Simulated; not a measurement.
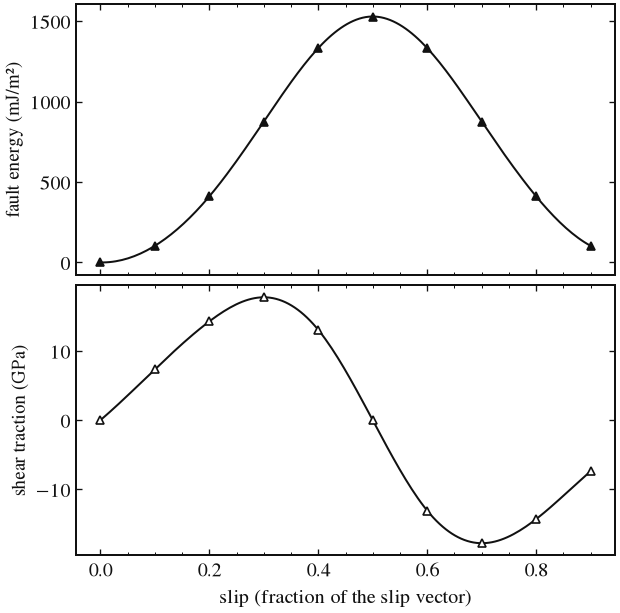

Figure. Fault energy and shear traction against slip for LiH, space group Fm-3m (No. 225).

The points at slip 0.6, 0.7, 0.8 and 0.9 follow from computed ones by symmetry.

The highest fault energy among the points, the barrier to rigid slip along this vector, is 1530 mJ/m² at slip 0.5; no local minimum, hence no metastable fault, shows among the points. The shear traction goes from 0.00 GPa at slip 0.0 to −7.35 GPa at 0.9, not monotonically, with a high of 17.78 GPa at 0.3 and a low of −17.78 GPa at 0.7. The spacing at cut is 1.15 Å.

Method: rigid slide of a crystal across a plane by tilting cell vector c, one fault a cell, unrelaxed, by plane-wave density functional theory with PAW datasets, free energies less that of the undisturbed cell; scalar-relativistic. Level: PBEsol, no spin polarisation.

```csv
setting,value
wave cutoff,420 eV
k mesh,9×9×2
occupations,Gaussian
smearing width,0.05 eV
k shift,"(0, 0, 0) (mesh steps)"
start,relaxed
height of the cut,0 (fraction of cell vector c)
slip vector,"(1, 0) (multiples of cell vectors a and b)"
```

The given structure:
```xyz
12
Lattice="1.9896 -1.9896 0.0000 1.9896 0.0000 -1.9896 7.9583 7.9583 7.9583" Properties=species:S:1:pos:R:3 pbc="T T T"
Li    5.6373    1.6581    3.6477
Li    3.6477    1.6581    1.6581
Li    7.6268    3.6477    3.6477
Li   11.6060    5.6373    5.6373
Li    7.6268    5.6373    5.6373
Li    3.6477   -0.3315   -0.3315
H     5.6373    1.6581    1.6581
H     1.6581    1.6581    1.6581
H     5.6373    3.6477    3.6477
H     9.6164    5.6373    5.6373
H     9.6164    3.6477    3.6477
H     1.6581   -0.3315   -0.3315
```

Caveats: odd k mesh can miss points on the zone edge.

Cost: 6 of the runs behind this (PBEsol single point; inputs of 12 atoms) took 2.1 to 4.9 s of wall time each (median 4.8 s), on 2 threads of Intel Xeon at 2.6 GHz (Ice Lake). Launch command: `dft run input.yaml --threads 2 --pin off --max-ram 5120MiB --backend cpu --events-out ev --progress --plain --runs-dir out`. The hosts were shared with other jobs. The program was a development build.
